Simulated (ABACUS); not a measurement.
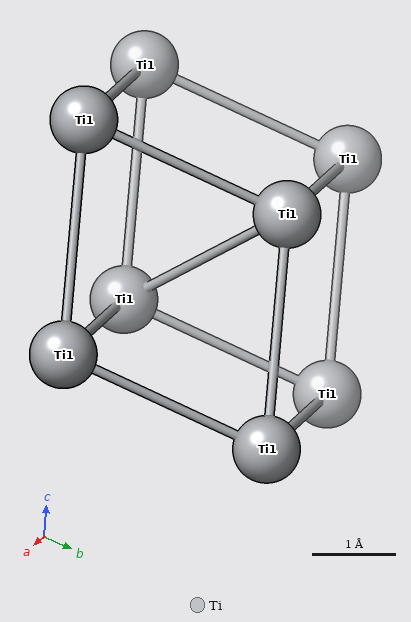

Fig. 1: The input geometry (ball-and-stick view of the cell of the calculation, seen slightly off an axis; atoms are numbered from 1 in the order of the input). An atom can appear more than once, as a periodic image.

**Tune calculation of Ti**

Ti (P-1, 1 atom in the cell), computed with Kohn-Sham DFT of a periodic cell, RPBE, GBRV ultrasoft 1.5 PBE, no spin polarisation (ABACUS 3.10.1).

The structure derives from an entry of the Crystallography Open Database. It belongs to a series of runs on one base structure; here: init_wfc: atomic.

## The program's output
```
ABACUS v3.10.1

               Atomic-orbital Based Ab-initio Computation at UStc

 ------------------------------------------------------------------------------------

 READING GENERAL INFORMATION
                           global_out_dir = OUT.Ti/
                           global_in_card = INPUT
                               pseudo_dir = ./
                              orbital_dir =
                                    DSIZE = 4
                                    GSIZE = 1

 READING UNITCELL INFORMATION
                                    ntype = 1
                  lattice constant (Bohr) = 1.88973
              lattice constant (Angstrom) = 1

 READING ATOM TYPE 1
                               atom label = Ti
                      L=0, number of zeta = 1
                      L=1, number of zeta = 1
                      L=2, number of zeta = 1
             number of atom for this type = 1

                        TOTAL ATOM NUMBER = 1
DIRECT COORDINATES
    atom                   x                   y                   z     mag                  vx                  vy                  vz
taud_Ti1            0.0041040000        0.0035770000        0.0033850000  0.0000        0.0000000000        0.0000000000        0.0000000000

                          Volume (Bohr^3) = 119.284
                             Volume (A^3) = 17.6761

 Lattice vectors: (Cartesian coordinate: in unit of a_0)
              -1.6554             +1.6549            +1.67763
             +1.61355            -1.59972            +1.58059
             +1.68849            +1.63281            -1.62245
 Reciprocal vectors: (Cartesian coordinate: in unit of 2 pi/a_0)
         +0.000829053           +0.299088           +0.301861
            +0.306869         -0.00830827           +0.310998
             +0.29981           +0.301167         -0.00124964
 The esolver type has been set to : ksdft_pw

                PAO radial cut off (Bohr) = 10

 Read in pseudopotential file is ti_pbe_v1.4.uspp.F.UPF
                     pseudopotential type = US
          exchange-correlation functional = PBE
                 nonlocal core correction = 1
                        valence electrons = 12
                                     lmax = 2
                           number of zeta = 4
                     number of projectors = 6
                           L of projector = 0
                           L of projector = 0
                           L of projector = 1
                           L of projector = 1
                           L of projector = 2
                           L of projector = 2
 XC functional updated to : GGA_X_RPBE+GGA_C_PBE
          exchange-correlation functional = GGA_X_RPBE+GGA_C_PBE
     initial pseudo atomic orbital number = 10

 SETUP THE ELECTRONS NUMBER
            electron number of element Ti = 12
      total electron number of element Ti = 12
            AUTOSET number of electrons:  = 12
                           occupied bands = 6
                                   NBANDS = 10
                                   NLOCAL = 9

%%%%%%%%%%%%%%%%%%%%%%%%%%%%%%%%%%%%%%%%%%%%%%%%%%%%%%%%%%%%%%%%%%%%%%%%%%%%%%%%%%%%%%%%%%%%%%%%%%%%%%%%%%
 Warning: the number of valence electrons in pseudopotential > 4 for Ti: [Ar] 3d2 4s2
 Pseudopotentials with additional electrons can yield (more) accurate outcomes, but may be less efficient.
 If you're confident that your chosen pseudopotential is appropriate, you can safely ignore this warning.
%%%%%%%%%%%%%%%%%%%%%%%%%%%%%%%%%%%%%%%%%%%%%%%%%%%%%%%%%%%%%%%%%%%%%%%%%%%%%%%%%%%%%%%%%%%%%%%%%%%%%%%%%%

 SETUP THE PLANE WAVE BASIS
 energy cutoff for charge/potential (unit:Ry) = 160
            fft grid for charge/potential = [ 24, 24, 24 ]
                        fft grid division = [ 1, 1, 1 ]
        big fft grid for charge/potential = [ 32, 30, 32 ]
                                     nbxx = 30720
                                     nrxx = 13824

 SETUP PLANE WAVES FOR CHARGE/POTENTIAL
                    number of plane waves = 4083
                         number of sticks = 339

 PARALLEL PW FOR CHARGE/POTENTIAL
     PROC   COLUMNS(POT)             PW
        1            339           4083
 --------------- sum -------------------
        1            339           4083
                            number of |g| = 2042
                                  max |g| = 14.4523
                                  min |g| = 0

 energy cutoff for dense charge/potential (unit:Ry) = 320
      fft grid for dense charge/potential = [ 32, 30, 32 ]
                                     nrxx = 30720

 SETUP PLANE WAVES FOR dense CHARGE/POTENTIAL
                    number of plane waves = 11553
                         number of sticks = 683

 PARALLEL PW FOR dense CHARGE/POTENTIAL
     PROC   COLUMNS(POT)             PW
        1            683          11553
 --------------- sum -------------------
        1            683          11553
                            number of |g| = 5777
                                  max |g| = 28.9432
                                  min |g| = 0

----------- Double Check Mixing Parameters Begin ------------
mixing_type: broyden
mixing_beta: 0.7
mixing_gg0: 1
mixing_gg0_min: 0.1
mixing_ndim: 8
----------- Double Check Mixing Parameters End ------------

 LATTICE VECTORS: (CARTESIAN COORDINATE: IN UNIT OF A0)
              -1.6554             +1.6549            +1.67763
             +1.61355            -1.59972            +1.58059
             +1.68849            +1.63281            -1.62245
                       right hand lattice = 1
                                   NORM_A = 2.87984
                                   NORM_B = 2.76784
                                   NORM_C = 2.85471
                           ALPHA (DEGREE) = 108.079
                           BETA  (DEGREE) = 110.023
                           GAMMA (DEGREE) = 109.546

 The lattice vectors have been changed (STRU_SIMPLE.cif)

(for optimal symmetric configuration:)
                             BRAVAIS TYPE = 14
                     BRAVAIS LATTICE NAME = 14. Triclinic cell
                                    ibrav = 14
                                    IBRAV = 14
                                  BRAVAIS = TRICLINIC CELL
                       LATTICE CONSTANT A = 4.61389
                                B/A RATIO = 0.599892
                                C/A RATIO = 1.02013
                               COS(ALPHA) = 0.00957143
                                COS(BETA) = 0.517119
                               COS(GAMMA) = 0.808717
Original cell was already a primitive cell.
                        ROTATION MATRICES = 2
              PURE POINT GROUP OPERATIONS = 1
                   SPACE GROUP OPERATIONS = 2
                              POINT GROUP = C_1
                                       C2 = 0
                                       C3 = 0
                                       C4 = 0
                                       C6 = 0
                                       S1 = 0
                                       S3 = 0
                                       S4 = 0
                                       S6 = 0
               POINT GROUP IN SPACE GROUP = S_2

 SETUP K-POINTS
                                    nspin = 1
                   Input type of k points = Monkhorst-Pack(Gamma)
                                   nkstot = 343
                       right hand lattice = 1
(for reciprocal lattice: )
                             BRAVAIS TYPE = 14
                     BRAVAIS LATTICE NAME = 14. Triclinic cell
                                    ibrav = 14
                       right hand lattice = 1
(for k-lattice: )
                             BRAVAIS TYPE = 14
                     BRAVAIS LATTICE NAME = 14. Triclinic cell
                                    ibrav = 14
                       right hand lattice = 1
                        ROTATION MATRICES = 2
                               nkstot_ibz = 172
K-POINTS REDUCTION ACCORDING TO SYMMETRY
     IBZ    DIRECT_X    DIRECT_Y    DIRECT_Z  WEIGHT  ibz2bz
       1  0.00000000  0.00000000  0.00000000  0.0029       0
       2  0.14285714  0.00000000  0.00000000  0.0058       1
       3  0.28571429  0.00000000  0.00000000  0.0058       2
       4  0.42857143  0.00000000  0.00000000  0.0058       3
       5  0.00000000  0.14285714  0.00000000  0.0058       7
       6  0.14285714  0.14285714  0.00000000  0.0058       8
       7  0.28571429  0.14285714  0.00000000  0.0058       9
       8  0.42857143  0.14285714  0.00000000  0.0058      10
       9  0.42857143 -0.14285714  0.00000000  0.0058      11
      10  0.28571429 -0.14285714  0.00000000  0.0058      12
      11 -0.14285714  0.14285714  0.00000000  0.0058      13
      12  0.00000000  0.28571429  0.00000000  0.0058      14
      13  0.14285714  0.28571429  0.00000000  0.0058      15
      14  0.28571429  0.28571429  0.00000000  0.0058      16
      15  0.42857143  0.28571429  0.00000000  0.0058      17
      16  0.42857143 -0.28571429  0.00000000  0.0058      18
      17 -0.28571429  0.28571429  0.00000000  0.0058      19
      18 -0.14285714  0.28571429  0.00000000  0.0058      20
      19  0.00000000  0.42857143  0.00000000  0.0058      21
      20  0.14285714  0.42857143  0.00000000  0.0058      22
      21  0.28571429  0.42857143  0.00000000  0.0058      23
      22  0.42857143  0.42857143  0.00000000  0.0058      24
      23 -0.42857143  0.42857143  0.00000000  0.0058      25
      24 -0.28571429  0.42857143  0.00000000  0.0058      26
      25 -0.14285714  0.42857143  0.00000000  0.0058      27
      26  0.00000000  0.00000000  0.14285714  0.0058      49
      27  0.14285714  0.00000000  0.14285714  0.0058      50
      28  0.28571429  0.00000000  0.14285714  0.0058      51
      29  0.42857143  0.00000000  0.14285714  0.0058      52
      30  0.42857143  0.00000000 -0.14285714  0.0058      53
[... 142 further k points ...]

                               nkstot now = 172
[... K-POINTS DIRECT COORDINATES: 172 rows ...]

           k-point number in this process = 43
       minimum distributed K point number = 43
[... stars of the k points ...]

[... K-POINTS CARTESIAN COORDINATES: 43 rows ...]

[... K-POINTS DIRECT COORDINATES: 43 rows ...]

 SETUP PLANE WAVES FOR WAVE FUNCTIONS
     energy cutoff for wavefunc (unit:Ry) = 40
              fft grid for wave functions = [ 24, 24, 24 ]
                    number of plane waves = 819
                         number of sticks = 119

 PARALLEL PW FOR WAVE FUNCTIONS
     PROC   COLUMNS(POT)             PW
        1            119            819
 --------------- sum -------------------
        1            119            819

 SETUP NONLOCAL PSEUDOPOTENTIALS IN PLANE WAVE BASIS
 Ti non-local projectors:
 projector 1 L=0
 projector 2 L=0
 projector 3 L=1
 projector 4 L=1
 projector 5 L=2
 projector 6 L=2
      TOTAL NUMBER OF NONLOCAL PROJECTORS = 18

 Init Non-Local PseudoPotential table :
 Init Non-Local-Pseudopotential done.

                                     npwx = 519

 Make real space PAO into reciprocal space.
       max mesh points in Pseudopotential = 673
     dq(describe PAO in reciprocal space) = 0.01
                                    max q = 763

 number of pseudo atomic orbitals for Ti is 4
WARNING: norm of atomic wavefunction # 3 of atomic type Ti is 0.999989, renormalized

 -------------------------------------------
 SELF-CONSISTENT
 -------------------------------------------
                                 init_chg = atomic

 PW ALGORITHM --------------- ION=   1  ELEC=   1--------------------------------

 Density error is 0.690568470388
                          Error Threshold = 0.01
----------------------------------------------------------
     Energy           Rydberg                 eV
----------------------------------------------------------
 E_KohnSham     -119.0349254565      -1619.5532472142
 E_Harris       -126.1284833204      -1716.0660532559
 E_Fermi        1.0855335119         14.7694411324
----------------------------------------------------------

 PW ALGORITHM --------------- ION=   1  ELEC=   2--------------------------------

 Density error is 0.273314363864
                          Error Threshold = 0.00575473725323
----------------------------------------------------------
     Energy           Rydberg                 eV
----------------------------------------------------------
 E_KohnSham     -119.2208381576      -1622.0827192787
 E_Harris       -115.2381056675      -1567.8948638041
 E_Fermi        0.8637590469         11.7520447370
----------------------------------------------------------

 PW ALGORITHM --------------- ION=   1  ELEC=   3--------------------------------

 Density error is 0.00398220949189
                          Error Threshold = 0.00227761969887
----------------------------------------------------------
     Energy           Rydberg                 eV
----------------------------------------------------------
 E_KohnSham     -119.2882798636      -1623.0003107641
 E_Harris       -119.7890128662      -1629.8131327760
 E_Fermi        0.9634098126         13.1078629607
----------------------------------------------------------

 PW ALGORITHM --------------- ION=   1  ELEC=   4--------------------------------

 Density error is 5.16667848969e-05
                          Error Threshold = 3.31850790991e-05
----------------------------------------------------------
     Energy           Rydberg                 eV
----------------------------------------------------------
 E_KohnSham     -119.2889900145      -1623.0099728617
 E_Harris       -119.3431121054      -1623.7463416865
 E_Fermi        0.9538865913         12.9782928879
----------------------------------------------------------

 PW ALGORITHM --------------- ION=   1  ELEC=   5--------------------------------

 Density error is 2.33291491993e-06
                          Error Threshold = 4.30556540808e-07
----------------------------------------------------------
     Energy           Rydberg                 eV
----------------------------------------------------------
 E_KohnSham     -119.2890073322      -1623.0102084821
 E_Harris       -119.2771442601      -1622.8488031050
 E_Fermi        0.9526060389         12.9608700789
----------------------------------------------------------

 PW ALGORITHM --------------- ION=   1  ELEC=   6--------------------------------

 Density error is 1.33354453879e-08
                          Error Threshold = 1.94409576661e-08
----------------------------------------------------------
     Energy           Rydberg                 eV
----------------------------------------------------------
 E_KohnSham     -119.2890078108      -1623.0102149933
 E_Harris       -119.2882756361      -1623.0002532454
 E_Fermi        0.9528472623         12.9641520914
----------------------------------------------------------

 PW ALGORITHM --------------- ION=   1  ELEC=   7--------------------------------

 Density error is 1.74713791781e-09
                          Error Threshold = 1.11128711566e-10
----------------------------------------------------------
     Energy           Rydberg                 eV
----------------------------------------------------------
 E_KohnSham     -119.2890078128      -1623.0102150205
 E_KS(sigma->0) -119.2886734592      -1623.0056659067
 E_Harris       -119.2886828534      -1623.0057937217
 E_band         -11.7524550986       -159.9003548306
 E_one_elec     -41.2647239080       -561.4353715450
 E_Hartree      24.5415668187        333.9051465824
 E_xc           -18.0894041547       -246.1189699290
 E_Ewald        -84.4757778617       -1149.3519219013
 E_entropy(-TS) -0.0006687072        -0.0090982277
 E_descf        0.0000000000         0.0000000000
 E_exx          0.0000000000         0.0000000000
 E_Fermi        0.9528595526         12.9643193094
----------------------------------------------------------

 charge density convergence is achieved
 final etot is -1623.010215 eV
 EFERMI = 12.964319309 eV

 STATE ENERGY(eV) AND OCCUPATIONS    NSPIN == 1
 1/43 kpoint (Cartesian) = 0.0000 0.0000 0.0000 (517 pws)
       1       -43.6994     0.00583090
       2       -19.5900     0.00583090
       3       -19.5826     0.00583090
       4       -19.5191     0.00583090
       5        7.07856     0.00583090
       6        13.6558        0.00000
       7        14.0203        0.00000
       8        14.0552        0.00000
       9        15.6034        0.00000
      10        15.7046        0.00000

 2/43 kpoint (Cartesian) = 0.00011844 0.042727 0.043123 (514 pws)
       1       -43.6789      0.0116618
       2       -19.7037      0.0116618
       3       -19.6103      0.0116618
       4       -19.5272      0.0116618
       5        7.72371      0.0116618
       6        13.4287    2.99419e-13
       7        13.7698        0.00000
       8        14.5023        0.00000
       9        15.5292        0.00000
      10        15.6764        0.00000

 3/43 kpoint (Cartesian) = 0.00023687 0.085454 0.086246 (512 pws)
       1       -43.6327      0.0116618
       2       -19.9536      0.0116618
       3       -19.6795      0.0116618
       4       -19.5375      0.0116618
       5        9.31148      0.0116618
       6        12.9139     0.00888783
       7        13.2013    4.67887e-06
       8        15.5858        0.00000
       9        15.6391        0.00000
      10        15.8745        0.00000

 4/43 kpoint (Cartesian) = 0.00035531 0.12818 0.12937 (518 pws)
       1       -43.5954      0.0116618
       2       -20.1483      0.0116618
       3       -19.7367      0.0116618
       4       -19.5433      0.0116618
       5        10.4445      0.0116618
       6        12.5212      0.0116618
       7        13.5676        0.00000
       8        15.7545        0.00000
       9        16.0537        0.00000
      10        16.8267        0.00000

 5/43 kpoint (Cartesian) = 0.043838 -0.0011869 0.044428 (519 pws)
       1       -43.6743      0.0116618
       2       -19.6766      0.0116618
       3       -19.6041      0.0116618
       4       -19.5834      0.0116618
       5        7.76228      0.0116618
       6        13.7054        0.00000
       7        13.8262        0.00000
       8        14.3416        0.00000
       9        15.3221        0.00000
      10        15.6411        0.00000

 6/43 kpoint (Cartesian) = 0.043957 0.041540 0.087551 (516 pws)
       1       -43.6406      0.0116618
       2       -19.8634      0.0116618
       3       -19.6423      0.0116618
       4       -19.5997      0.0116618
       5        8.91732      0.0116618
       6        13.2306    9.66888e-07
       7        13.2762    6.02564e-08
       8        15.1878        0.00000
       9        15.3760        0.00000
      10        15.8792        0.00000

[... levels at 37 further k points ...]

------------------------------------------------------------------------------------------
 TOTAL-FORCE (eV/Angstrom)
------------------------------------------------------------------------------------------
                       Ti1         0.0000000000         0.0000000000         0.0000000000
------------------------------------------------------------------------------------------

----------------------------------------------------------------
 TOTAL-STRESS (KBAR)
----------------------------------------------------------------
        12.6492003875        -8.8147491362        10.4083071656
        -8.8147491362        11.6637908758       -13.5000342149
        10.4083071656       -13.5000342149        14.5478324937
----------------------------------------------------------------
 TOTAL-PRESSURE: 12.953608 KBAR

 --------------------------------------------
 !FINAL_ETOT_IS -1623.0102150205141243 eV
 --------------------------------------------
```

This output came from the following input.

## Input
```
INPUT_PARAMETERS
suffix              Ti
calculation         scf
basis_type          pw
pseudo_dir          ./
symmetry            1
dft_functional      GGA_X_RPBE+GGA_C_PBE
ecutwfc             40
pseudo_rcut         10
nspin               1
nbands              10
ks_solver           dav
smearing_method     gauss
smearing_sigma      0.00734986
scf_thr             1e-08
scf_nmax            60
mixing_type         broyden
mixing_beta         0.7
cal_force           1
cal_stress          1
ecutrho             320
init_wfc            atomic
kpar                4
```

## File STRU
```
ATOMIC_SPECIES
Ti 47.8670 ti_pbe_v1.4.uspp.F.UPF

LATTICE_CONSTANT
1.8897261246

LATTICE_VECTORS
-1.6553980000 1.6549040000 1.6776290000
1.6135460000 -1.5997210000 1.5805940000
1.6884850000 1.6328080000 -1.6224460000

ATOMIC_POSITIONS
Direct

Ti
0.0
1
0.0041040000 0.0035770000 0.0033850000 1 1 1
```

## File KPT
```
K_POINTS
0
Gamma
7 7 7 0 0 0
```

Launched with:
```bash
OMP_NUM_THREADS=1 mpirun -np 4 abacus > log
```

## Key numbers

| quantity | value |
| --- | --- |
| outcome | converged |
| space group (tolerance 0.01 Å) | P-1 (2) |
| electrons treated | 12 |
| free energy | −1623.0102 eV |
| Fermi energy | 12.964 eV |
| gap on the k-point mesh | none (metallic) |
| pressure | 1.30 GPa |
| largest force (length of the vector) | under 0.001 eV/Å |
| hardware | 4 threads of AMD EPYC (Zen 3), 32 GiB of memory available, shared host |
| wall time | 7.9 s (CPU time 28 s) |
| peak memory | 0.36 GiB |
